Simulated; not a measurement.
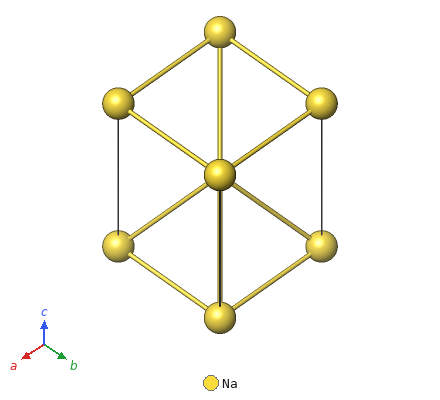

Na (I4/mmm, No. 139): the end point of a relaxation with the program, DFT r2SCAN, scalar-relativistic, plane waves, PAW.

```cif
data_structure
_symmetry_space_group_name_H-M 'P 1'
_symmetry_Int_Tables_number 1
_cell_length_a 3.7766
_cell_length_b 3.7766
_cell_length_c 5.2746
_cell_angle_alpha 90.000
_cell_angle_beta 90.000
_cell_angle_gamma 90.000
_cell_volume 75.23
loop_
_atom_site_label
_atom_site_type_symbol
_atom_site_fract_x
_atom_site_fract_y
_atom_site_fract_z
_atom_site_occupancy
Na1 Na 0.00000 0.00000 0.00000 1
Na2 Na 0.50000 0.50000 0.50000 1
```

### What will a HAADF-like image along [111] show? Simulation: incoherent imaging, intensity Z^1.7 per atom, probe width 1.30 Å, thin sample. The probe carries 25 % of its weight in a tail 2.5 times as wide. The speckle of an amorphous layer was added.

The columns repeat on a centred rectangular net of 3.75 × 5.34 Å (plane group c2mm). All columns are alike (Na). The shortest distance between visible columns is 3.26 Å in projection. Along the beam the structure repeats every 3.75 Å (by the cell; the image doesn't show it).

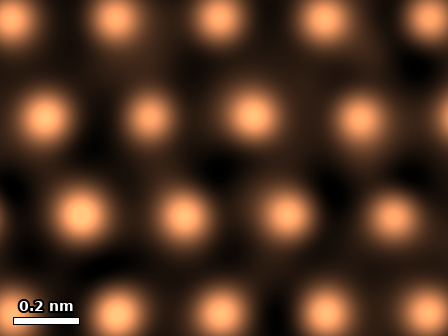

The simulated image.

The r2SCAN cell relaxation behind this took 23 s of wall time on one thread (processor not recorded). The program was a development build.
